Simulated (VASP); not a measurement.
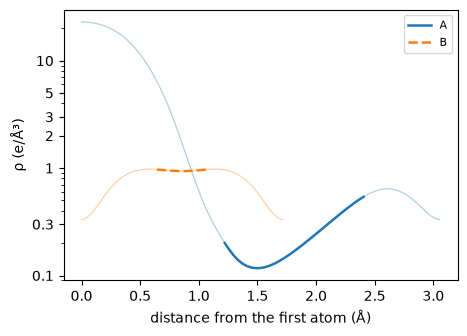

Figure 1: YbB$_{6}$. Valence electron density along straight lines between neighbouring atoms. Thin, pale parts lie inside the atomic spheres.

Space group Pm-3m; not relaxed (largest force 1.7 eV/Å); computed pressure about −3 GPa in this cell; spin-polarised.

These are results of VASP, Kohn-Sham DFT of a periodic cell, PBEsol, VASP PAW PBE potentials, recommended, not measurements.

In a PAW calculation such maps are meaningful between the atoms, not at the nuclei.

The calculation's input:

```
SYSTEM = YbB6
PREC     = Accurate       ! precision mode
ENCUT    = 520            ! plane-wave cutoff, eV
EDIFF    = 1E-7           ! SCF threshold, eV
ISMEAR   = -1             ! smearing method
SIGMA    = 0.05           ! smearing width, eV
LREAL    = .FALSE.        ! projectors in reciprocal space
LASPH    = .TRUE.         ! aspherical terms in the spheres
NELM     = 120            ! most SCF steps
ALGO     = Normal         ! electronic algorithm
ISIF     = 2              ! what is computed and relaxed
LWAVE    = .FALSE.        ! write WAVECAR
LCHARG   = .TRUE.         ! write CHGCAR
ISPIN    = 2              ! spin polarisation
MAGMOM   = 1 0 0 0 0 0 0  ! initial moments
LORBIT   = 11             ! projections on sites
LMAXMIX  = 6              ! l up to which the mixer works
GGA      = PS             ! functional
LVHAR    = .TRUE.       
NBANDS   = 34             ! bands
KPAR     = 2
```

Run with:

```sh
cat potpaw_PBE.64/Yb/POTCAR potpaw_PBE.64/B/POTCAR > POTCAR
mpirun -np 2 vasp_std > vasp.out
```

Below, planes, directions and counts refer to the conventional cell (a = 4.14 Å, b = 4.14 Å, c = 4.14 Å, α = 90.00°, β = 90.00°, γ = 90.00°).

> Which curve belongs to which contact (B–B and Yb–B)? The first atom named is at distance zero.

Curve A: Yb–B (3.05 Å): the density is about 0.12 e/Å³ at the midpoint. Curve B: B–B (1.72 Å): the density is about 0.94 e/Å³ at the midpoint.

Time and hardware: the PBEsol single point behind this (7 atoms in its input) took 83 s of wall time on 2 MPI ranks of Intel Xeon Platinum 8488C (Sapphire Rapids). The host was shared with other jobs, which can slow a run.
